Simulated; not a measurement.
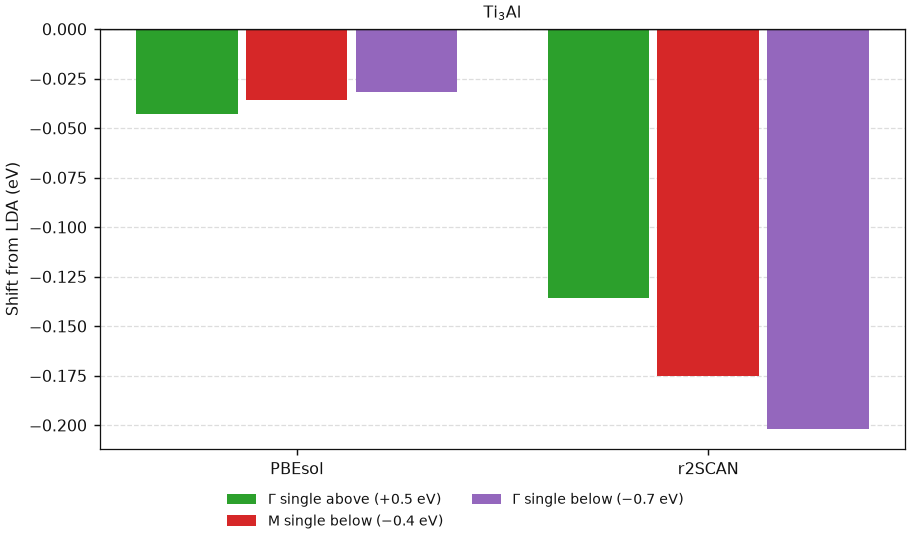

Levels near the Fermi level of Ti₃Al, space group P-6m2 (No. 187), 4 atoms in the cell (a = 2.928 Å, c = 9.226 Å (hexagonal axes)), a metal, by three methods on one cell, as shifts from LDA. Each level is counted from the Fermi level of its run and named by k point, degeneracy (spin aside) and side; the legend gives its LDA energy. The cell is at −7 GPa in LDA.

> Which method departs most from LDA, and how?

r2SCAN: it moves Γ single above by −0.14 eV, M single below by −0.18 eV and Γ single below by −0.20 eV. At these levels the other method stays within 0.04 eV of LDA.

| method | Γ single above (eV) | M single below (eV) | Γ single below (eV) |
| --- | --- | --- | --- |
| LDA | 0.51 | −0.36 | −0.73 |
| PBEsol | 0.47 | −0.40 | −0.76 |
| r2SCAN | 0.38 | −0.54 | −0.93 |

Settings. LDA: all-electron LAPW, 10×10×3 k mesh, Fermi-Dirac smearing of 0.05 eV. PBEsol: all-electron LAPW, 10×10×3 k mesh, Fermi-Dirac smearing of 0.05 eV. r2SCAN: all-electron LAPW, 10×10×3 k mesh, Fermi-Dirac smearing of 0.05 eV. No run carries moments or holds spin-orbit coupling.

The cell comes from a database of computed structures, and whether it is the stable form of this composition wasn't checked. The Fermi levels are those of this mesh and smearing.

Wall time of the runs with 4 atoms in the input: LDA band structure, 20 s; PBEsol band structure, 21 s; r2SCAN band structure, 21 s. They ran on 2 threads of AMD EPYC 7R43 (Zen 3). Launch command: `dft run input.yaml --threads 2 --pin off --max-ram 8192MiB --backend cpu --events-out ev --progress --plain --runs-dir out`. Each time covers all that its run computed. The hosts were shared, and the program was a development build.
